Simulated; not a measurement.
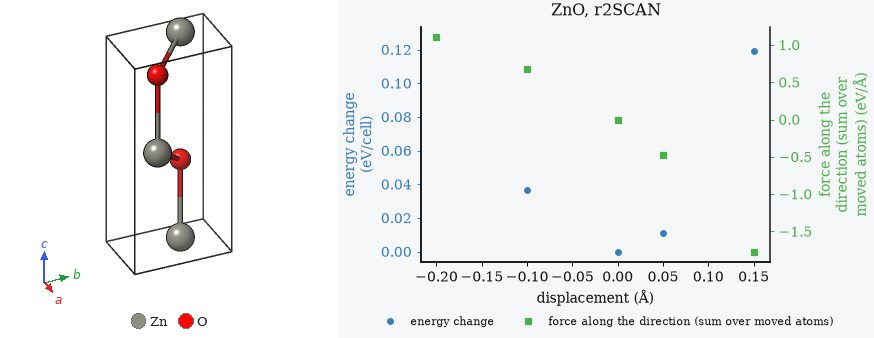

The plot gives the computed energy change and force along the direction (sum over moved atoms) against displacement for ZnO, space group P6_3mc (No. 186). The cell is drawn beside the plot.

Cell as given: a = 3.235 Å, b = 3.235 Å, c = 5.211 Å, α = 90.00°, β = 90.00°, γ = 120.00°; 4 atoms.

How it was computed, with an electronic-structure code: one atom of a crystal moved along a line, all else fixed, by plane-wave density functional theory with PAW datasets, free energies less that of the undisturbed cell; scalar-relativistic. Level: r2SCAN, no spin polarisation.

- wave cutoff: 500 eV
- k mesh: 12×12×6
- occupations: Gaussian
- smearing width: 0.05 eV
- k shift: (0, 0, 0) (mesh steps)
- start: relaxed
- moved atom: 3
- direction: (0, 1, 0) (Cartesian unit vector)

Give the values behind the plot as a table.

| displacement (Å) | energy change (eV/cell) | force along the direction (sum over moved atoms) (eV/Å) |
| --- | --- | --- |
| −0.20 | 0.1272 | 1.10 |
| −0.10 | 0.0365 | 0.68 |
| 0.00 | 0.0000 | 0.00 |
| 0.05 | 0.0113 | −0.47 |
| 0.15 | 0.1189 | −1.77 |

Cost: 5 of the runs behind this (r2SCAN single point; inputs of 4 atoms) took 20 s to 2.2 min of wall time each (median 2.1 min), on 1 to 2 threads of Arm Neoverse N1 or Intel Xeon at 2.5 GHz (Skylake/Cascade Lake). The hosts were shared, so the times are rough. The program was a development build.
